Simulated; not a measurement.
Consider Al₂Ru.

Input

```
crystal:
  lattice:
    - [0.0, 4.0263163746, 4.4177033641]
    - [2.3690655006, 0.0, 4.4177033641]
    - [2.3690655006, 4.0263163746, 0.0]
  atoms:
    - { symbol: Al, position: [0.0790116663, 0.4209883337, 0.0790116663] }
    - { symbol: Al, position: [0.4209883337, 0.0790116663, 0.4209883337] }
    - { symbol: Al, position: [0.1709883337, 0.8290116663, 0.1709883337] }
    - { symbol: Al, position: [0.8290116663, 0.1709883337, 0.8290116663] }
    - { symbol: Ru, position: [0.75, 0.75, 0.75] }
    - { symbol: Ru, position: [0.5, 0.5, 0.5] }
basis:
  ecutwfc: 420
kpoints:
  mp_grid: { grid: [10, 10, 10] }
  band_path: { path: [VBM, CBM], npoints: 2 }
hamiltonian:
  xc: pbe
scf:
  occupations: { method: gaussian, width: 0.01 }
output:
  forces: true
  stress: true
  eigenvalues: true
  write_density: true
  write_potential: true
  elf: true
  volumetric_format: npy
```

Run with:

```sh
dft run input.yaml --threads 2 --pin off --max-ram 5120MiB --backend cpu --events-out ev --progress --plain --runs-dir out
```

Below, planes, directions and counts refer to the conventional cell (a = 4.74 Å, b = 8.05 Å, c = 8.84 Å, α = 90.00°, β = 90.00°, γ = 90.00°).

Space group Fddd; a structure from a database of computed crystals, not necessarily the ambient phase; computed without spin polarisation.

These are results of DFT PBE, scalar-relativistic, plane waves, PAW, not measurements.

> What will maps of the valence pseudo-density and electron localisation function show?

Al–Ru (2.65 Å): ρ is about 0.33 e/Å³ halfway; the ELF is about 0.40 at the midpoint.
Al–Al (2.69 Å): the density is about 0.22 e/Å³ at the midpoint; the ELF reaches about 0.55 near the midpoint.
Al–Ru (2.74 Å): ρ is about 0.31 e/Å³ halfway; the ELF is about 0.40 at the midpoint.
Al–Al (2.75 Å): the density is about 0.2 e/Å³ at the midpoint; the ELF is about 0.50 at the midpoint.

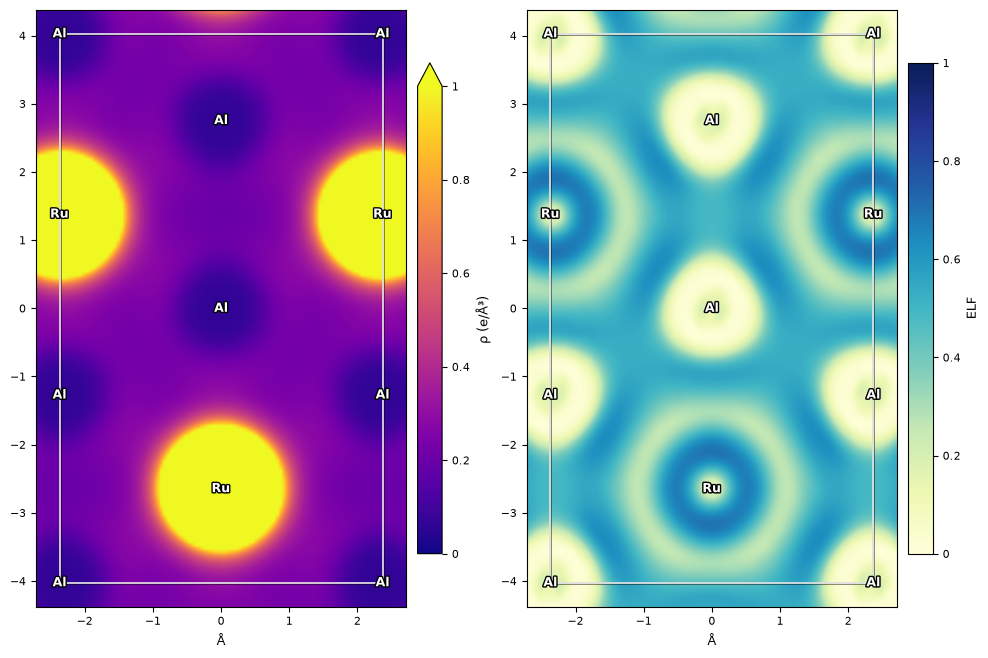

Computed valence pseudo-density and electron localisation function on the (001) plane of the conventional cell, in this order. 

Core electrons are frozen (PAW), and the valence fields are smoothed inside the atomic spheres.
